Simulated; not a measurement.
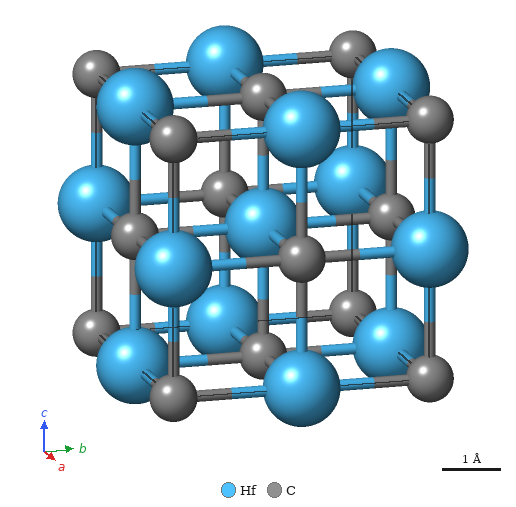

Ball-and-stick representation of a periodic structure, projected slightly off an axis. The lines enclose the conventional unit cell; boundary atoms appear with their images. Cell: a = 4.65 Å, b = 4.65 Å, c = 4.65 Å, α = 90.00°, β = 90.00°, γ = 90.00°.

The structure comes from a structure as deposited in the Crystallography Open Database. Earlier steps of the study, as a rule a relaxation of our own, may have changed the cell and positions, so they can lie some per cent off the listed ones. A calculation with the program used it as input.

### What can be read from this drawing?

Its composition is HfC. Space group Fm-3m (No. 225), lattice face-centred cubic. The arrangement is known as rock salt (NaCl type). With Z = 4, the cell contains 4 Hf, 4 C. The neighbours of Hf are six C in an octahedral arrangement at about 2.3 Å. The C atoms are each bonded to six Hf in an octahedral arrangement at about 2.3 Å. Some metal-metal contacts may not be counted. The bonds build a three-dimensional framework.

Run with DFT PBE, scalar-relativistic, plane waves, PAW and these settings: plane-wave cutoff 420 eV, k-points about 0.15 Å⁻¹ apart, Gaussian smearing of 0.1 eV, no spin polarisation.

### What is the band gap, if any?

No gap: in this calculation bands cross the Fermi level.

### State the Bader charges by element.

Hf +1.96 e; C -1.96 e.

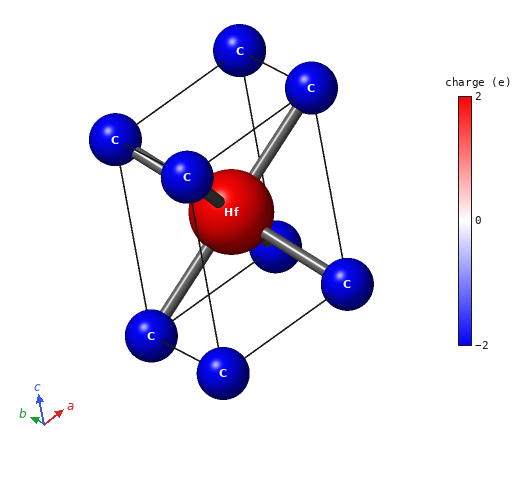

The atoms coloured by those charges. The run's cell of 2 atoms is drawn, so axes and origin can differ from the first picture.

### Is this the optimised geometry for these settings?

Yes. All forces vanish to within 0.01 eV/Å. The pressure is 0.0 GPa, close to zero.

Cost: a run of the PBE single point behind this (2 atoms in its input) took 12 s of wall time on one thread of Intel Xeon 6975P-C (Granite Rapids), with a peak memory of 0.46 GiB. Command: `dft run input.yaml --threads 1 --pin off --max-ram 2560MiB --backend cpu --events-out ev --progress --plain --runs-dir out`. The host was shared with other jobs. The program was a development build.
